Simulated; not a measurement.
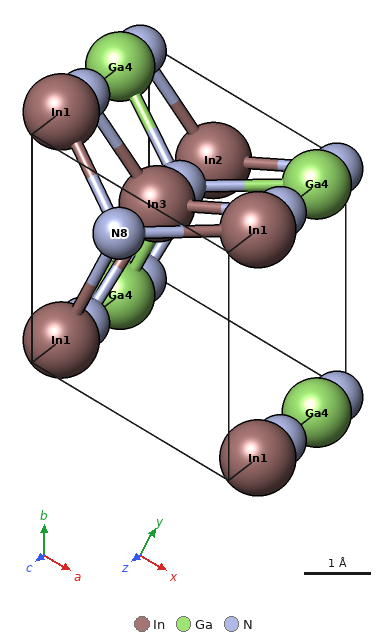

Crystalline In₃GaN₄ (P3m1): the cell is strained along y alone, with the atoms kept at their fractional coordinates. x, y and z are the Cartesian axes of the input. The picture shows the reference cell. Style: ball-and-stick. Shown: the cell of the calculation, repeated 1 × 1 × 1 with one cell outlined, along the c axis, with a slight tilt.

Method: DFT PBE, scalar-relativistic, plane waves, PAW. Settings: plane-wave cutoff 420 eV; k-point mesh 12 × 12 × 4; occupations gaussian; smearing width 0.15 eV; no spin polarisation. Energies (free energies at the smearing named) are counted from the relaxed crystal.

```
CELL_PARAMETERS angstrom
3.49063 0.00000 0.00000
-1.74531 3.02297 0.00000
0.00000 0.00000 11.36560
ATOMIC_POSITIONS crystal
In 0.00000 0.00000 0.74952
In 0.33333 0.66667 0.00877
In 0.33333 0.66667 0.49010
Ga 0.00000 0.00000 0.24660
N 0.00000 0.00000 0.07483
N 0.00000 0.00000 0.55777
N 0.33333 0.66667 0.29625
N 0.33333 0.66667 0.81697
```

Give the energy at each point (the strain: −0.040, −0.030, −0.020, −0.010, 0.000, 0.010, 0.020, 0.030, 0.040).

| strain | E − E(ref) (meV/atom) |
| --- | --- |
| −0.040 | 22.0 |
| −0.030 | 12.0 |
| −0.020 | 5.2 |
| −0.010 | 1.3 |
| 0.000 | 0.0 |
| 0.010 | 1.2 |
| 0.020 | 4.7 |
| 0.030 | 10.3 |
| 0.040 | 17.8 |

The lowest computed point lies at the strain 0.00 (0.0 meV/atom). At the ends of the scan the energy is 22.0 meV/atom (−0.04) and 17.8 meV/atom (0.04). The curvature at zero strain, (1/V) d²E/dε², is about 260 GPa; it is C₂₂ with clamped ions. The distortion takes the space group from P3m1 to Cm. At the strain −0.04 the cell of the drawing goes b 3.491 → 3.386 Å, γ 120.0° → 121.0°.

As a plot:

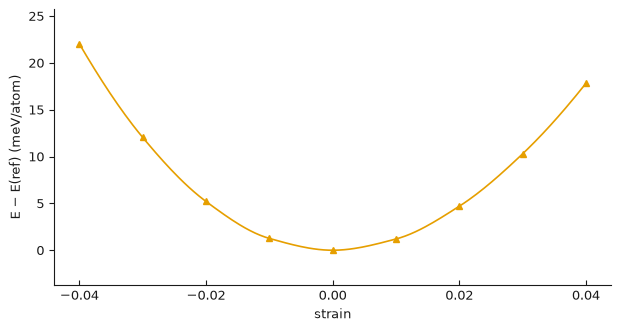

Timing: 9 of the runs behind this (PBE single point; inputs of 8 atoms) took 19 to 47 s of wall time each (median 36 s), on 2 threads of Intel Xeon Platinum 8259CL (Skylake/Cascade Lake). Launch command: `dft run input.yaml --threads 2 --pin off --max-ram 5120MiB --backend cpu --events-out ev --progress --plain --runs-dir out`. The hosts were shared with other jobs. The program was a development build.
